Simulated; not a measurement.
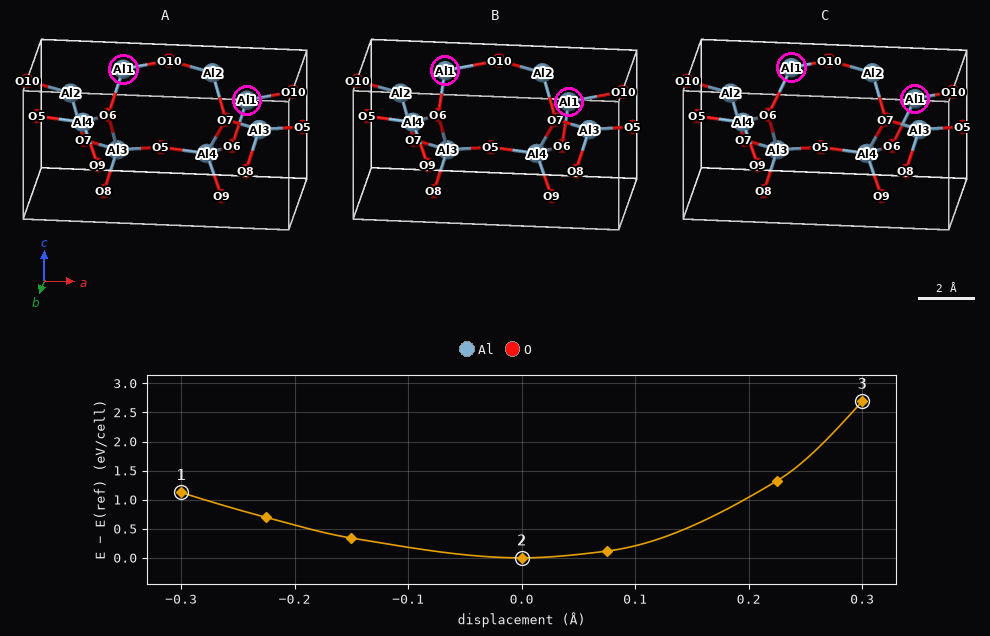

Energy scan for crystalline Al2O3 (Cmc2_1), in which Al1 (one in each cell of 10 atoms) is moved towards the nearest copy of atom 10 (O) at 1.681 Å, all else fixed. The frames are shuffled; the numbered points of the plot belong to them. The picture is a ball-and-stick view of the conventional cell (2 times the calculation's cell), seen from a free direction. The ringed atoms are those of the scanned coordinate.  Lengths and directions refer to the drawn axes.

Method: DFT r2SCAN, scalar-relativistic, plane waves, PAW. Settings: plane-wave cutoff 500 eV; k-point mesh 6 × 6 × 6; occupations gaussian; smearing width 0.05 eV; no spin polarisation. Energies (free energies at the smearing named) are counted from the relaxed crystal.

Q: Which frame belongs to which numbered point?

A: Point 1 is frame B (the displacement −0.30 Å, 1.12 eV/cell); 2 is frame A (the displacement 0.00 Å, 0.00 eV/cell); 3 is frame C (the displacement 0.30 Å, 2.69 eV/cell). The lowest computed point lies at the displacement 0.00 Å (0.00 eV/cell). The end points stand at 1.12 eV/cell (−0.30 Å) and 2.69 eV/cell (0.30 Å). The curvature at zero is about 40 eV/Å². The well is lopsided: at ±0.300 Å the energy is 2.4 times higher on the positive side. At the highest point the shortest interatomic distance is 1.38 Å, against 1.68 Å in the reference. The distortion takes the space group from Cmc2_1 to P1.

Run times: 7 of the runs behind this (r2SCAN single point; inputs of 10 atoms) took 22 to 56 s of wall time each (median 51 s), on 2 threads of Arm Neoverse V1. Launch command: `dft run input.yaml --threads 2 --pin off --max-ram 5120MiB --backend cpu --events-out ev --progress --plain --runs-dir out`. The hosts were shared, and the program was a development build.
